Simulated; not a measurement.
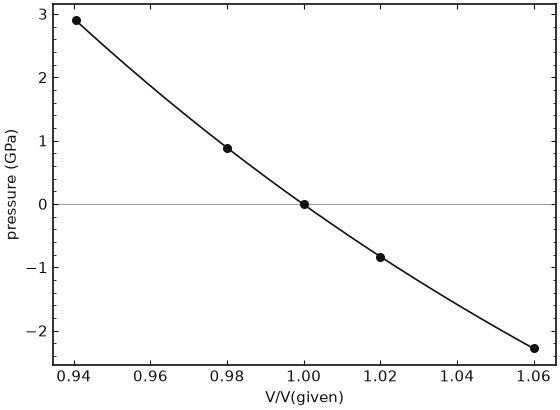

Plotted: pressure against V/V(given).

Calculation: periodic Kohn-Sham DFT of a crystal at fixed atoms, scaled to the stated factor times the given cell; pressure positive in compression, energy less spherical unpolarised free atoms. Level: PBE.

For which of these solids was it computed?
A. Lu, Im-3m (No. 229), 29.7 Å³/atom
B. KI, Fm-3m (No. 225), 43.8 Å³/atom
C. Ru, Fm-3m (No. 225), 14.0 Å³/atom

A, Lu: pressure from −2.283 GPa to 2.897 GPa. The others give: Ru, pressure from −16.7 GPa to 12.1 GPa; KI, pressure from −0.022 GPa to 1.650 GPa.

For KI, limits of the calculation: no spin-orbit coupling on heavy atoms.

For Lu, limits of the calculation: no spin-orbit coupling on heavy atoms.

Time and hardware: 14 timed runs behind this took 1.7 to 8.6 s of wall time each (median 2.7 s), on one thread of AMD EPYC 9R45 (Zen 5), where recorded. Some hosts were shared, so the times are rough. The program was a development build.
